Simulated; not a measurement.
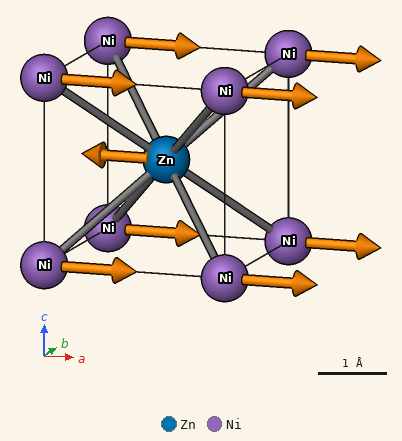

The lowest optical mode of crystalline ZnNi, space group Pm-3m (No. 221), at the zone centre. Displacements are drawn as orange arrows; their common scale and sign are arbitrary. The picture is a ball-and-stick view of the cell of the calculation, seen slightly off an axis.

The calculation used DFT PBEsol, scalar-relativistic, plane waves, PAW. (plane-wave cutoff 420 eV; k-point mesh 14 × 14 × 14; occupations fermi dirac; smearing width 0.15 eV; no spin polarisation)

The frequencies depend somewhat on the k-mesh and the smearing.

### Is this crystal at a minimum with respect to the drawn distortion?

Yes: this softest mode has a real frequency, and so have all others here. That speaks for this wave vector alone: the rest of the zone isn't judged here. This is the T₁u mode (triply degenerate; one member of the set is drawn) at 251 cm⁻¹, the only optical level, infrared-active by symmetry. The Ni sublattice moves against the Zn sublattice, along a; the kinetic energy is shared as Ni 53 %, Zn 47 %. In this calculation the crystal has no gap, so free carriers would screen its infrared response.

Limits of the set-up: an element that often carries a moment was run without spin polarisation.

Time and hardware: a run of the PBEsol phonon calculation behind this took 30 s (wall time) on one thread of Arm Neoverse V2, with a peak memory of 0.7 GiB. The command was `dft run input.yaml --threads 1 --pin off --max-ram 3072MiB --backend cpu --events-out ev --progress --plain --runs-dir out`. The host was shared, so the time is rough. The program was a development build.
